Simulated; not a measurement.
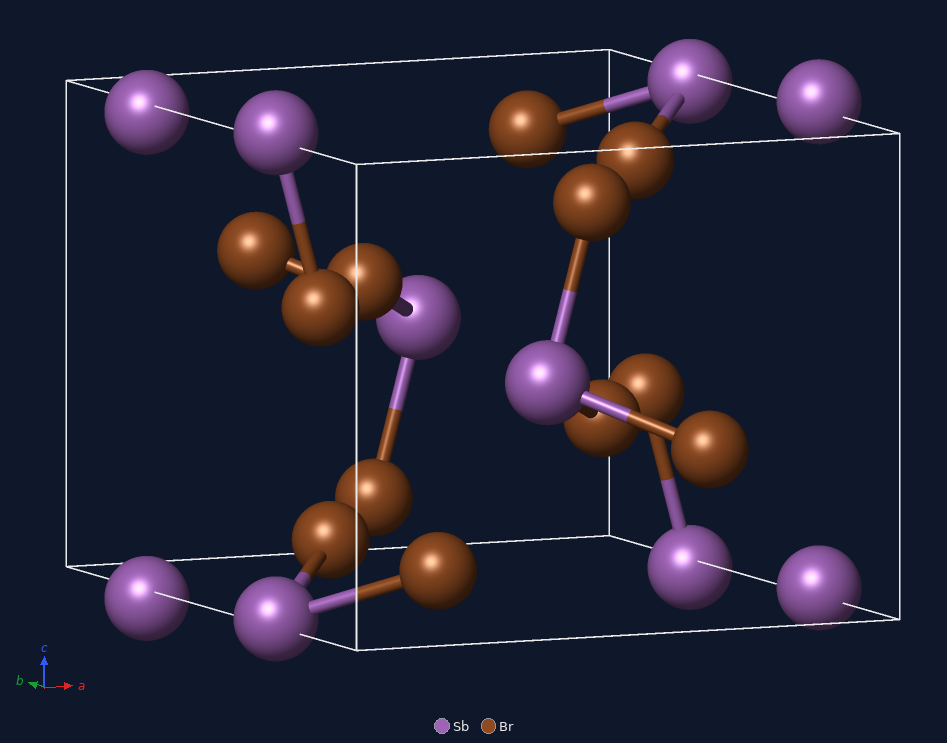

View slightly off an axis, drawn as a ball-and-stick model. The conventional unit cell is outlined; an atom on or near a face, edge or corner is repeated at each equivalent position.

The box has a = 8.122 Å, b = 9.770 Å, c = 6.698 Å, α = 90.00°, β = 90.00°, γ = 90.00°.

Bonds are drawn for Br–Sb up to 3.22 Å (cut-off distances).

The composition is SbBr3.

### State the space group and its number.

Pnma (No. 62), with Sb on 4c, Br on 8d and Br on 4c.

### What is Br bonded to?

One Sb at about 2.5 Å.

### To which atoms is each Sb bonded?

Each Sb has three Br in a trigonal pyramidal arrangement at about 2.5 Å.

### What extended units do the bonds make?

The bonds build separate SbBr3 groups.

The structure was taken from a structure listed in the Materials Project. Earlier steps of the study may have refined or changed the cell and positions. It went into a calculation with the program.

Timing: the run behind this (16 atoms in its input) took 2.6 min of wall time on one NVIDIA H100 GPU, with 2 threads of AMD EPYC 7R13 (Zen 3). The host was shared, so the time is rough. The program was a development build.
